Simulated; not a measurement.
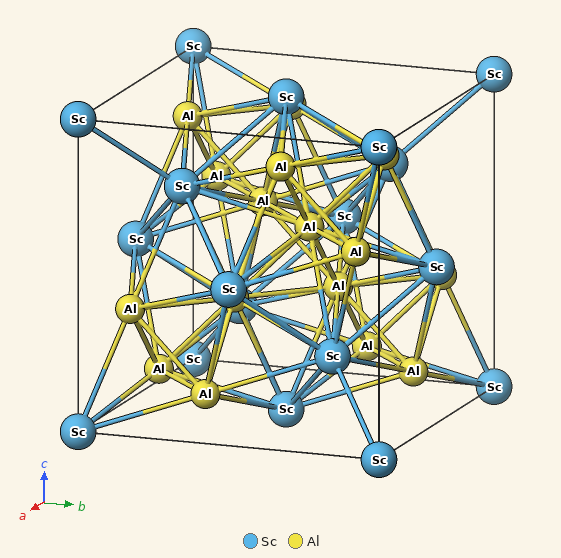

Ball-and-stick drawing of the structure, looking slightly off an axis. One conventional unit cell is outlined, and atoms on its boundary appear in each equivalent place. Cell: a = 7.59 Å, b = 7.59 Å, c = 7.59 Å, α = 90.00°, β = 90.00°, γ = 90.00°.

The structure comes from a structure listed in the Materials Project. Earlier steps of the study may have refined or changed the cell and positions. It was the input of a calculation with the program.

Describe the crystal.

Answer. Chemical formula ScAl₂. Its lattice is face-centred cubic, its space group Fd-3m (No. 227). The structure is of the kind named cubic Laves phase (C15, MgCu₂ type). In the cell are 8 Sc, 16 Al, which makes 8 formula units. Each Sc is bonded to twelve Al and four Sc (about 3.1 Å to Al, 3.3 Å to Sc). Each Al atom is coordinated by six Sc and six Al (about 3.1 Å to Sc, 2.7 Å to Al). The bonds build a three-dimensional framework.

Level of theory and settings: unnamed code, DFT PBEsol, scalar-relativistic, plane waves, PAW, a 420 eV plane-wave basis, k-points about 0.14 Å⁻¹ apart, Gaussian smearing of 0.1 eV, no spin polarisation.

What is the band gap, if any?

Answer. A metal: bands cross the Fermi level.

List the Bader charges.

Answer. Sc +1.19 e; Al -0.60 e.

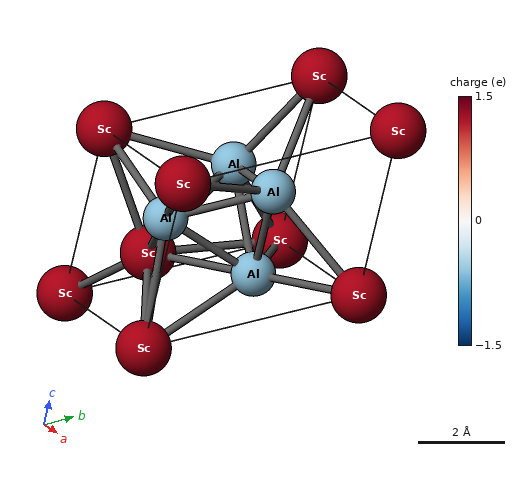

The atoms coloured by those charges. The run's cell of 6 atoms is drawn, so axes and origin can differ from the first picture.

Does this geometry sit at a stationary point of the energy?

Answer. No. All forces vanish to within 0.01 eV/Å. The pressure is -2.1 GPa, so the cell would contract.

Cost: the PBEsol single point behind this (6 atoms in its input) took 32 s of wall time on one thread of Intel Xeon 6975P-C (Granite Rapids), with a peak memory of 0.52 GiB. Command: `dft run input.yaml --threads 1 --pin off --max-ram 2560MiB --backend cpu --events-out ev --progress --plain --runs-dir out`. The host was shared with other jobs. The program was a development build.
